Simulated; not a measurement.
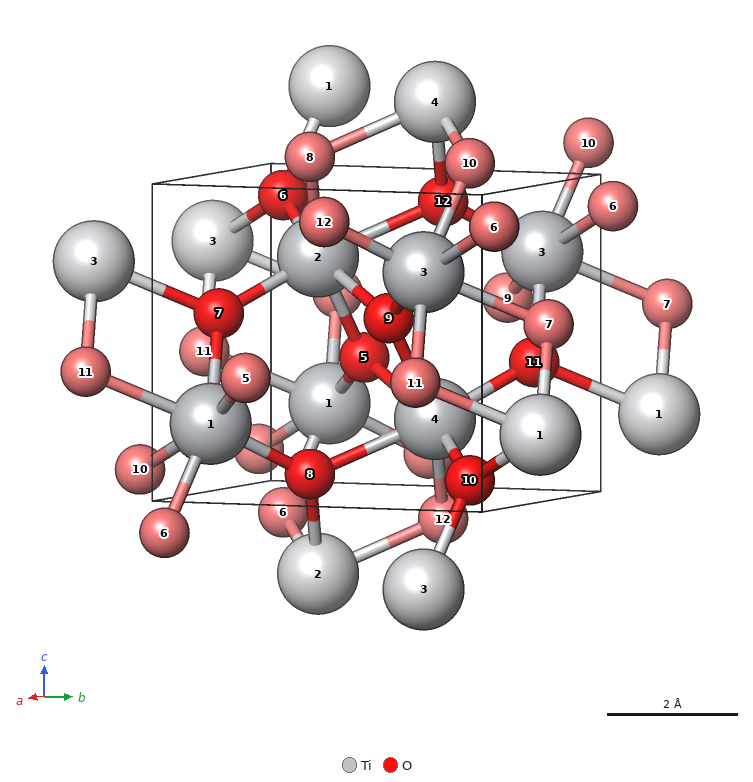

Fig. 1: The structure as given in the input (ball-and-stick view of the cell of the calculation, seen at an oblique angle; neighbours outside the cell are drawn fainter; atoms are numbered from 1 in the order of the input).

TiO$_{2}$: band-structure calculation (part 1 of 2)

TiO$_{2}$ (Pbcn, 12 atoms in the cell), computed with DFT PBE+U, scalar-relativistic, plane waves, PAW, Ueff = 4 eV on Ti d, spin-polarised.

The structure derives from an entry of the Crystallography Open Database. Figures and captions count atoms from 1; the log counts them from 0 in places.

The program's output:
```
Ti: projections on atomic orbitals take those of the free atom [Ne] 3s2 3p6 3d2 4s2, of charge +0.00 (hamiltonian.pseudopotentials.projection_atoms); the dataset's partial waves leave at most 4.1e-7 of an orbital's norm unspanned inside its sphere
O: projections on atomic orbitals take those of the free atom [He] 2s2 2p4, of charge +0.00 (hamiltonian.pseudopotentials.projection_atoms); the dataset's partial waves leave at most 1.9e-8 of an orbital's norm unspanned inside its sphere
scf.n_extra_bands = 30 over 48 filled bands (N_el = 96.0): the run solves 78 bands
Engine: dft, x86_64-unknown-linux-gnu
Pseudopotentials: kind: paw
Pseudopotential: Ti, paw, valence charge 12, recommended cutoff 420 eV (normal), Ti.paw
Pseudopotential: O, paw, valence charge 6, recommended cutoff 420 eV (normal), O.paw
Functional definition: PBE
  parameter kappa = 0.804
  parameter beta = 0.06672455060314922
  exchange = pbe_x(kappa = kappa, mu = beta*pi^2/3)
  correlation = pbe_c(beta = beta)
Crystal: 12 atoms, lattice volume = 125.649 Å³
Basis set: ecut = 420 eV, 2461 PW (Γ), exchange–correlation on 64×80×72 points (8 copies of the dense FFT grid, shifted against one another)
Bands: 78, of which v1, the nominal top of the filled ones, is band 48 counted from 1 (47 counted from 0)
Symmetry: 8 space group operations
Space group: Pbcn (ITA 60), of the structure as read, at distance tolerance 5.0e-5 Å
Magnetic group: BNS 60.417 (UNI 515), of the structure as read, at distance tolerance 5.0e-5 Å
k-points: 48 of 144
Non-local potential: Ti, projectors of the file, l = 0: 3, l = 1: 2, l = 2: 3, l = 3: 1
Non-local potential: O, projectors of the file, l = 0: 2, l = 1: 2, l = 2: 1
PAW form: soft (Blöchl's): semilocal exchange-correlation on the pseudo side does not see the compensation charge
PAW one-centre angular grid: Ti, 590 points (default); XC on 64 Gauss nodes
PAW one-centre angular grid: O, 110 points (default); XC on 64 Gauss nodes
Initial density: superposition of atomic densities (chi_scale 0.1, normalization cell, long waves kept (reshape's long-wave potential 0.00 eV rms))
Starting moments: Σ|m| = 4 μB on 4 of 12 sites
Initial wavefunctions: pseudopotential atomic-orbital guess
Functional: x = pbe(κ = 0.804, μ = 0.2195149727645171), c = pbe(β = 0.06672455060314922)
SCF iter   1: F=—  HF=-14541.378209 eV  |F-HF|=—  |Δ(HF+E_count)|=         —  Δρ=6.82e-2 (↑6.82e-2 ↓5.83e-2)  dr2=1.10e1  dr2_m=2.16e0  M=0.000 μB ∫|m|=1.446 μB  β_m=0.30  ethr=3.10e-3  ⟨swp⟩=5.1  Hψ=24682  notcnv=0  defer=732
preconditioner: auto → Resta (q_TF=auto, 2.609 Å⁻¹)  ε∞=4.5  [insulator: Δε(μ)=3.110 eV  Ē_g=14.244 eV  σ=0.020 eV  W_gap=1.00  n_scr=34 (ndim 8)  ℏωp=26.5 eV  f_vac=0.000  D(μ)=0.00/eV (n_scr^D=0)  ε∞_Penn≈4.5]
spin=Collinear: Resta preconditioning applied to the charge; magnetization (m = ρ↑ − ρ↓) channel mixes plain (no charge-response kernel on spin).
SCF iter   2: F=—  HF=-14540.396145 eV  |F-HF|=—  |Δ(HF+E_count)|=   9.82e-1  Δρ=3.83e-2 (↑3.46e-2 ↓3.83e-2)  dr2=1.56e0  dr2_m=1.03e0  M=0.000 μB ∫|m|=1.517 μB  β_m=0.30  ethr=3.10e-3  ⟨swp⟩=2.9  Hψ=12109  notcnv=0  defer=2321
SCF iter   3: F=—  HF=-14540.760537 eV  |F-HF|=—  |Δ(HF+E_count)|=   3.64e-1  Δρ=2.87e-2 (↑2.41e-2 ↓2.87e-2)  dr2=6.25e-1  dr2_m=5.56e-1  M=0.000 μB ∫|m|=1.320 μB  β_m=0.30  ethr=1.63e-3  ⟨swp⟩=1.7  Hψ=6603  notcnv=0  defer=2321
SCF iter   4: F=—  HF=-14541.071011 eV  |F-HF|=—  |Δ(HF+E_count)|=   3.10e-1  Δρ=1.96e-2 (↑1.96e-2 ↓1.47e-2)  dr2=5.33e-2  dr2_m=3.30e-1  M=0.000 μB ∫|m|=1.048 μB  β_m=0.30  ethr=6.51e-4  ⟨swp⟩=2.4  Hψ=8777  notcnv=0  defer=2321
SCF iter   5: F=—  HF=-14541.189027 eV  |F-HF|=—  |Δ(HF+E_count)|=   1.18e-1  Δρ=1.34e-2 (↑1.34e-2 ↓1.25e-2)  dr2=1.16e-2  dr2_m=1.88e-1  M=0.000 μB ∫|m|=0.896 μB  β_m=0.30  ethr=5.56e-5  ⟨swp⟩=2.2  Hψ=8142  notcnv=0  defer=2321
SCF iter   6: F=—  HF=-14541.269276 eV  |F-HF|=—  |Δ(HF+E_count)|=   8.02e-2  Δρ=9.97e-3 (↑9.97e-3 ↓9.88e-3)  dr2=1.77e-3  dr2_m=1.13e-1  M=0.000 μB ∫|m|=0.750 μB  β_m=0.30  ethr=1.21e-5  ⟨swp⟩=2.2  Hψ=9534  notcnv=0  defer=2319
SCF iter   7: F=—  HF=-14541.314296 eV  |F-HF|=—  |Δ(HF+E_count)|=   4.50e-2  Δρ=8.13e-3 (↑7.35e-3 ↓8.13e-3)  dr2=1.33e-3  dr2_m=6.89e-2  M=0.000 μB ∫|m|=0.631 μB  β_m=0.30  ethr=1.85e-6  ⟨swp⟩=2.3  Hψ=9155  notcnv=0  defer=2311
Mixer restart at iter 7: flushing history
spin-set hold released at iteration 7 (site moments contracting): the magnetisation degrees of freedom join the quasi-Newton model from the next iteration; the mixer history was flushed
SCF iter   8: F=—  HF=-14541.340579 eV  |F-HF|=—  |Δ(HF+E_count)|=   2.63e-2  Δρ=6.26e-3 (↑6.07e-3 ↓6.26e-3)  dr2=2.48e-4  dr2_m=4.38e-2  M=0.000 μB ∫|m|=0.528 μB  β_m=0.61  ethr=1.38e-6  ⟨swp⟩=2.0  Hψ=8958  notcnv=0  defer=2311
SCF iter   9: F=—  HF=-14541.386497 eV  |F-HF|=—  |Δ(HF+E_count)|=   4.59e-2  Δρ=2.58e-3 (↑5.62e-4 ↓2.58e-3)  dr2=5.37e-3  dr2_m=2.70e-3  M=0.000 μB ∫|m|=0.149 μB  β_m=0.65  ethr=2.59e-7  ⟨swp⟩=3.3  Hψ=13576  notcnv=0  defer=2315
SCF iter  10: F=—  HF=-14541.387524 eV  |F-HF|=—  |Δ(HF+E_count)|=   1.03e-3  Δρ=1.33e-3 (↑1.33e-3 ↓5.42e-4)  dr2=1.16e-3  dr2_m=9.07e-4  M=0.000 μB ∫|m|=0.070 μB  β_m=0.77  ethr=2.59e-7  ⟨swp⟩=2.5  Hψ=12576  notcnv=0  defer=2327
SCF iter  11: F=—  HF=-14541.387950 eV  |F-HF|=—  |Δ(HF+E_count)|=   4.26e-4  Δρ=3.79e-4 (↑3.79e-4 ↓2.19e-4)  dr2=7.04e-5  dr2_m=9.50e-5  M=0.000 μB ∫|m|=0.024 μB  β_m=0.88  ethr=2.59e-7  ⟨swp⟩=2.4  Hψ=9016  notcnv=0  defer=2327
SCF iter  12: F=—  HF=-14541.388011 eV  |F-HF|=—  |Δ(HF+E_count)|=   6.14e-5  Δρ=6.27e-5 (↑6.27e-5 ↓1.97e-5)  dr2=1.84e-6  dr2_m=1.78e-6  M=0.000 μB ∫|m|=0.003 μB  β_m=0.79  ethr=7.33e-8  ⟨swp⟩=2.0  Hψ=10106  notcnv=0  defer=2327
iter 13 did not close the SCF: its close was put off for a magnetic moment that had not settled (scf_convergence_deferred on its scf_iter line)
SCF iter  13: F=-14541.388012 eV  HF=-14541.388012 eV  |F-HF|=2.67e-8  |Δ(HF+E_count)|=   8.55e-7  Δρ=5.03e-6 (↑4.60e-6 ↓5.03e-6)  dr2=1.30e-8  dr2_m=2.01e-8  M=0.000 μB ∫|m|=0.000 μB  β_m=0.90  ethr=1.04e-10  ⟨swp⟩=13.6  Hψ=53300  notcnv=0
iter 14 did not close the SCF: its close was put off for a magnetic moment that had not settled (scf_convergence_deferred on its scf_iter line)
SCF iter  14: F=-14541.388012 eV  HF=-14541.388012 eV  |F-HF|=9.99e-10  |Δ(HF+E_count)|=   3.81e-8  Δρ=6.74e-7 (↑6.16e-7 ↓6.74e-7)  dr2=3.76e-10  dr2_m=3.70e-10  M=0.000 μB ∫|m|=0.000 μB  β_m=0.95  ethr=1.36e-11  ⟨swp⟩=5.0  Hψ=31197  notcnv=0
SCF iter  15: F=-14541.388012 eV  HF=-14541.388012 eV  |F-HF|=7.28e-12  |Δ(HF+E_count)|=   1.34e-9  Δρ=1.53e-7 (↑1.53e-7 ↓1.15e-7)  dr2=6.37e-11  dr2_m=5.39e-12  M=0.000 μB ∫|m|=0.000 μB  ethr=1.00e-12  ⟨swp⟩=4.0  Hψ=26380  notcnv=0
SCF 1 converged in 15 iterations: F = -14541.388012 eV  dr2 = 6.37e-11
  greatest PAW one-centre occupation: 0.999 electrons in one spin orbital (limit 2), on the Ti atom at site 3 (counted from 0), in its partial waves of l = 0
```

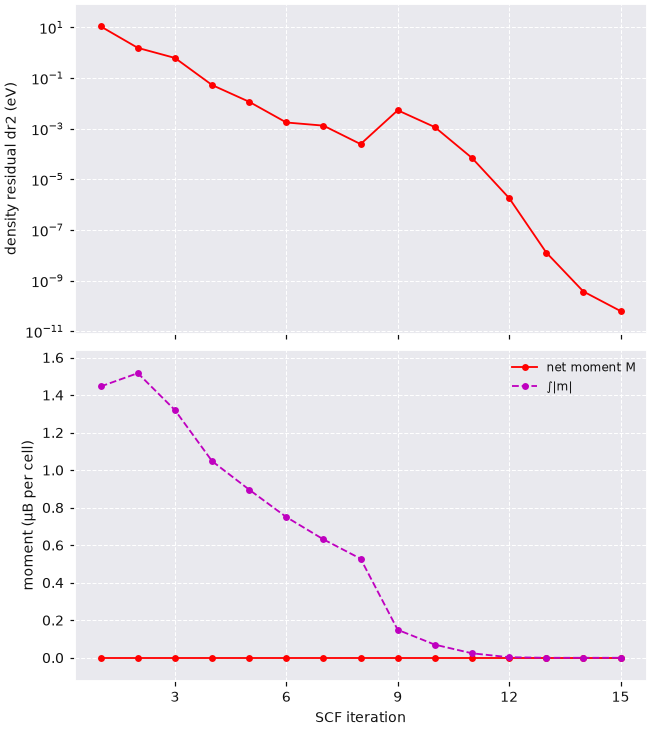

Fig. 2: Convergence of the self-consistent field: density residual dr2 and magnetic moment against the SCF iteration. The residual comes down, with one marked jump up, by a factor of about 20, at step 9. The net moment stays at 0.0 μB per cell, and ∫|m| falls to zero.

```
WARN: the starting moments were not kept: the SCF closed with an absolute magnetisation of 4.6e-6 μB, where they sum to 4 μB in size (4 sites). That is at most 0.1 of that sum. Measured as dr2_m measures the in/out step, that magnetisation stands 1.9e-12 eV from none, at or under the dr2_threshold of 1.0e-7 eV: it is no larger than a step whose dr2_m would equal this threshold. The system may hold no moment; this SCF shows only that its start led to no more than that. To try another start: raise the starting moments (crystal.atoms[].spin, magnetization.per_species, magnetization.initial_magnetization, or on a non-collinear deck that types none of these the spinor_matrix: blocks that start its atoms; where the total moment is fixed, keep their sum and leave initial_magnetization as it is; typed ones take the place of any that the run laid by itself, positive ones on a crystal's lanthanoids without a Hubbard term where scf.initial_density.shell_occupations: [] is typed) or, if the notice of its spin-set hold's release reads "site moments contracting" or "site moments show no strong build", lengthen the hold (scf.mixing.spin_hold: { on: { confirm: 4 } }). Each may lead to a state that holds a moment. A second SCF, from the converged charge density, with the starting moments and any scf.initial_density.shell_occupations laid on it anew, would have followed, and was not run: the deck does not ask for one (magnetization.retry_lost_moments is false, the default). To let it run, set magnetization.retry_lost_moments: true and run the deck again, where that key's refused combinations let it; where memory then withholds it, that run's warning says so.
NSCF: frozen V_eff on 124 k-points
NSCF: frozen V_eff on 100 k-points
SCF converged after 15 iterations
Magnetization: 0.0000 μB (48.0000 up, 48.0000 down)
Absolute magnetization: 0.0000 μB (∫|ρ↑−ρ↓|, with the PAW one-centre terms)
Spin contamination: 0.0000 ħ² per cell (⟨S²⟩ above its minimum at these occupations)
Per-site moments (μB) at R_I (Å): [(2.776079077008395e-7, 0.7735539635508313), (2.776079076552461e-7, 0.7735539635508313), (2.776079077450478e-7, 0.7735539635508313), (2.776079077953171e-7, 0.7735539635508315), (-1.9908973952974218e-7, 0.7735539635508313), (-1.9908973948340083e-7, 0.7735539635508313), (-1.990897394387806e-7, 0.7735539635508314), (-1.990897395218984e-7, 0.7735539635508314), (-1.9908973938501313e-7, 0.7735539635508315), (-1.9908973944478327e-7, 0.7735539635508315), (-1.9908973945481905e-7, 0.7735539635508315), (-1.9908973943817692e-7, 0.7735539635508313)]
Free energy (F): -14541.388012 eV
Harris-Foulkes:  -14541.388012 eV  (|F-HF|=7.28e-12)
Internal energy: -14541.388012 eV  (E = F + TS)
E sigma→0 (E₀):  -14541.388012 eV
Fermi energy:    10.516450 eV
--- Per-component energies (eV) ---
  E_band       = -783.193299
  E_kinetic    = 2490.434886
  E_local      = -6037.651508  (includes V_loc(G=0)·N_el)
  E_nonlocal   = 388.164929
  E_hartree    = 2281.048476
  E_xc         = -985.867174
  E_vxc        = -1248.449483  (∫ρ·V_xc dr)
  E_hubbard    = 12.834127  (on-site DFT+U / exact-exchange correction)
  E_vhub       = 9.003861  (the Hubbard potential's part of the band-sum identity)
  E_paw        = -5441.067489  (= ΣΔE_a)
  E_vpaw       = -946.813246  (= ΣTr[D̂ρ^β])
  E_aug_tail   = 0.020019  (compensation charges beyond the density's cutoff)
  E_ewald      = -7249.304278
  E_smearing   = -0.000000  (= −TS)
  E_closure    = -0.000000  (closes the sum)
  Σ components = -14541.388012   (vs F -14541.388012, Δ=0.00e0)
--- Forces (eV/Å), atoms counted from 1 ---
  atom   1  Ti     0.00000000    -0.32457145     0.00000000
  atom   2  Ti     0.00000000     0.32457145     0.00000000
  atom   3  Ti     0.00000000     0.32457145     0.00000000
  atom   4  Ti     0.00000000    -0.32457145     0.00000000
  atom   5  O      0.12909560     0.23298258     0.02876277
  atom   6  O     -0.12909560    -0.23298258     0.02876277
  atom   7  O      0.12909560    -0.23298258    -0.02876277
  atom   8  O     -0.12909560     0.23298258    -0.02876277
  atom   9  O     -0.12909560    -0.23298258    -0.02876277
  atom  10  O      0.12909560     0.23298258    -0.02876277
  atom  11  O     -0.12909560     0.23298258     0.02876277
  atom  12  O      0.12909560    -0.23298258     0.02876277
  max |Σ_I F_I| component: 1.11e-16 eV/Å
--- Stress (GPa, compression-positive) ---
        3.711251       0.000000       0.000000
        0.000000       2.473537       0.000000
        0.000000       0.000000       4.253043
  P = ⅓ Tr σ = 3.4793 GPa (34.793 kbar)
--- Band table (eV; the first three rows and the last of 96) ---
```

Time and hardware: the PBE+U single point behind this (12 atoms in its input) took 4.6 min on 2 threads of Intel Xeon at 2.5 GHz (Skylake/Cascade Lake), with a peak memory of 1.7 GiB. Command: `dft run input.yaml --threads 2 --pin off --max-ram 5120MiB --backend cpu --events-out ev --progress --plain --runs-dir out`. The host was shared, and the program was a development build.
